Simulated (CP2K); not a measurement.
## Energy of Au along an even scaling of the cell

System: Au (Fm-3m, 1 atom in the cell).
Method: Kohn-Sham DFT of a periodic cell, LDA, GTH-PADE with UZH-TZVP basis, no spin polarisation (CP2K 2026.2).

The 6 runs differ only in the geometry, by an even scaling of the cell at fixed fractional positions. The structure derives from an entry of the Crystallography Open Database.

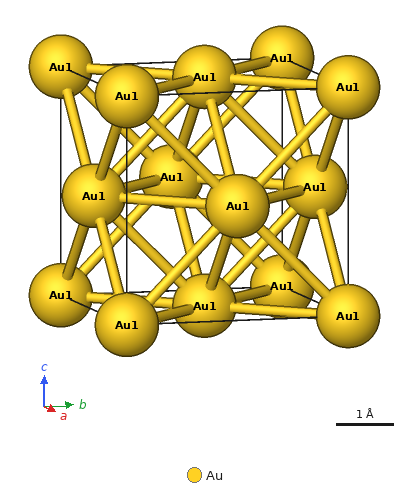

Figure 1. The structure of run 4 (ball-and-stick view of the cell 4 times as large as that of the calculation, set on its symmetry axes, seen slightly off an axis; atoms are numbered from 1 in the order of the input). An atom can appear more than once, as a periodic image.

### Input of run 4
```
&GLOBAL
  PROJECT au_eos
  RUN_TYPE ENERGY_FORCE
  PRINT_LEVEL LOW
&END GLOBAL
&FORCE_EVAL
  METHOD QS
  STRESS_TENSOR ANALYTICAL
  &DFT
    BASIS_SET_FILE_NAME BASIS_MOLOPT_UZH
    POTENTIAL_FILE_NAME GTH_POTENTIALS
    WFN_RESTART_FILE_NAME previous-RESTART.kp
    &MGRID
      CUTOFF 500
      REL_CUTOFF 60
      NGRIDS 4
    &END MGRID
    &QS
      METHOD GPW
      EPS_DEFAULT 1.0E-9
    &END QS
    &KPOINTS
      SCHEME MONKHORST-PACK 11 11 11
      GAMMA_CENTERED T
      SYMMETRY T
      SYMMETRY_BACKEND SPGLIB
    &END KPOINTS
    &SCF
      SCF_GUESS RESTART
      EPS_SCF 1.0E-6
      MAX_SCF 100
      ADDED_MOS 11
      CHOLESKY OFF
      EPS_EIGVAL 1.0E-7
      &DIAGONALIZATION ON
        ALGORITHM STANDARD
      &END DIAGONALIZATION
      &MIXING ON
        METHOD BROYDEN_MIXING
        ALPHA 0.4
        BETA 1.5
        NBUFFER 8
      &END MIXING
      &SMEAR ON
        METHOD FERMI_DIRAC
        ELECTRONIC_TEMPERATURE 300.56
      &END SMEAR
    &END SCF
    &XC
      &XC_FUNCTIONAL
        &LDA_X
        &END LDA_X
        &LDA_C_PW
        &END LDA_C_PW
      &END XC_FUNCTIONAL
    &END XC
    &PRINT
      &KPOINTS ON
      &END KPOINTS
      &MULLIKEN ON
      &END MULLIKEN
      &MO ON
        ENERGIES T
        OCCUPATION_NUMBERS T
        &EACH
          QS_SCF 0
        &END EACH
        ADD_LAST NUMERIC
      &END MO
    &END PRINT
  &END DFT
  &SUBSYS
    &CELL
      A 2.8969842582 0.0000000000 0.0000000000
      B 1.4484921291 2.5088619620 0.0000000000
      C 1.4484921291 0.8362873207 2.3653777418
      PERIODIC XYZ
    &END CELL
    &COORD
      SCALED
      Au  0.0000000000 0.0000000000 0.0000000000
    &END COORD
    &KIND Au
      BASIS_SET TZVP-MOLOPT-PBE-GTH-q11
      POTENTIAL GTH-PADE-q11
    &END KIND
    &PRINT
      &ATOMIC_COORDINATES ON
      &END ATOMIC_COORDINATES
      &CELL ON
      &END CELL
      &SYMMETRY ON
      &END SYMMETRY
    &END PRINT
  &END SUBSYS
  &PRINT
    &FORCES ON
    &END FORCES
    &STRESS_TENSOR ON
    &END STRESS_TENSOR
  &END PRINT
&END FORCE_EVAL
```

Command:
```bash
OMP_NUM_THREADS=1 cp2k.psmp -i au_eos.inp -o au_eos.out
```

Lattice vectors (Å) and fractional positions of run 4:
```
   2.896984    0.000000    0.000000
   1.448492    2.508862    0.000000
   1.448492    0.836287    2.365378
Au  0.000000  0.000000  0.000000
```

Run 2 differs from it as follows:
```diff
-      A 2.8969842582 0.0000000000 0.0000000000
-      B 1.4484921291 2.5088619620 0.0000000000
-      C 1.4484921291 0.8362873207 2.3653777418
+      A 2.8390289584 0.0000000000 0.0000000000
+      B 1.4195144792 2.4586712001 0.0000000000
+      C 1.4195144792 0.8195570667 2.3180574377
```

### Results, with one run withheld

| run | volume per atom (Å³) | free energy per atom, from the lowest run given (meV) | pressure (GPa) |
| --- | --- | --- | --- |
| 1 | 15.843 | 59.46 | 17.08 |
| 2 | 16.181 | ? | ? |
| 3 | 16.518 | 10.44 | 6.67 |
| 4 | 17.192 | 0.00 | −1.35 |
| 5 | 17.529 | 6.37 | −4.63 |
| 6 | 17.866 | 19.18 | −7.49 |

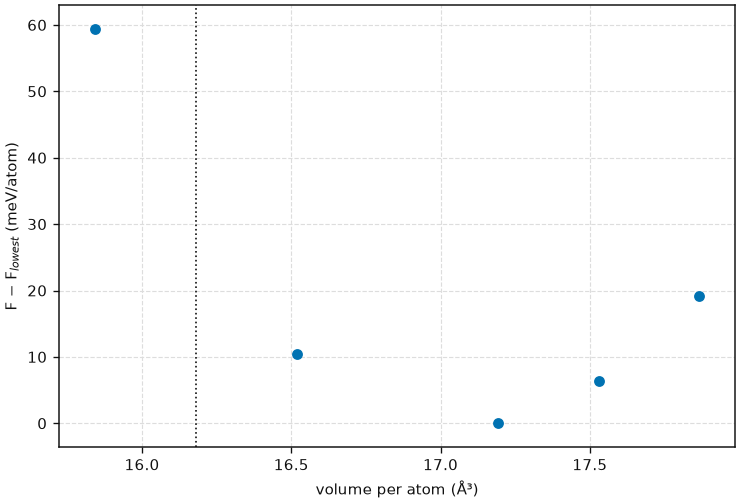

Figure 2. Free energy per atom of the runs given; the dotted line marks run 2.

Estimate the energy of run 2 from the others.

A cubic polynomial in V^(−2/3) (the Birch–Murnaghan form), fitted to the 5 runs given, misses them by at most 0.01 meV per atom. With x = V^(−2/3) − 0.15147 Å⁻², it reads F = −0.17079 + 1192.2 x + 9.9002e+05 x² + 5.3594e+06 x³ (meV per atom). At run 2 it gives 29.44 meV per atom, and the run itself gives 29.47. The slope of the fit gives a pressure −dF/dV of 11.51 GPa there, and the run prints 11.54 GPa. The fit has its minimum at 17.065 Å³ per atom, where V d²F/dV² gives 186 GPa: the bulk modulus at this level, since symmetry fixes the shape and the positions.

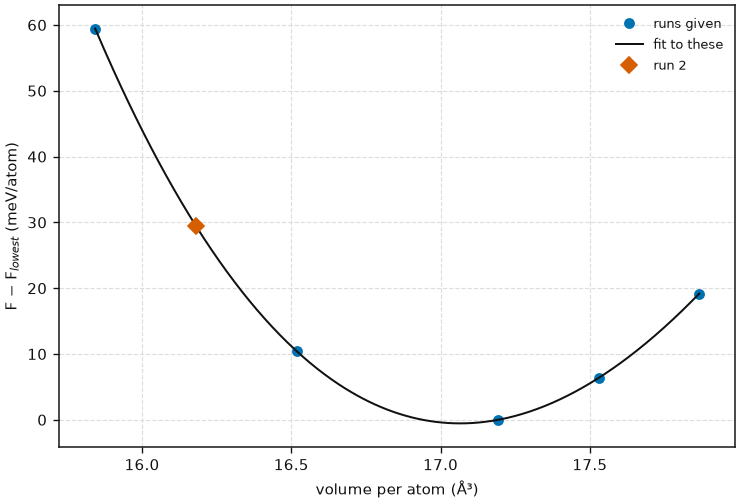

Figure 3. The fit and the withheld run.

### Some lines of the output (run 2)
```
[...]
 CELL| Volume [angstrom^3]:                                            16.180594
 CELL_REF| Volume [angstrom^3]:                                        16.180594
                        Smear method:                                FERMI_DIRAC
  Step     Update method      Time    Convergence         Total energy    Change
  Fermi energy:                                                 0.40321437902901
  Total energy:                                               -33.30382236970214
  Total energy (extrapolated to T->0):                        -33.30381812514304
 MO| E(Fermi):            0.403214 a.u.         10.972021 eV
 MO| Band gap:            0.211714 a.u.          5.761024 eV
 MO| Band gap:            0.271119 a.u.          7.377522 eV
 MO| Band gap:            0.314114 a.u.          8.547488 eV
```

Notes: Spin–orbit coupling is left out, which matters for Au.

Time and hardware: 6 timed runs behind this (LDA single point) needed 68 to 71 s of wall time each (median 70 s), on one thread of Arm Neoverse V2. The hosts were shared, so the times are rough.
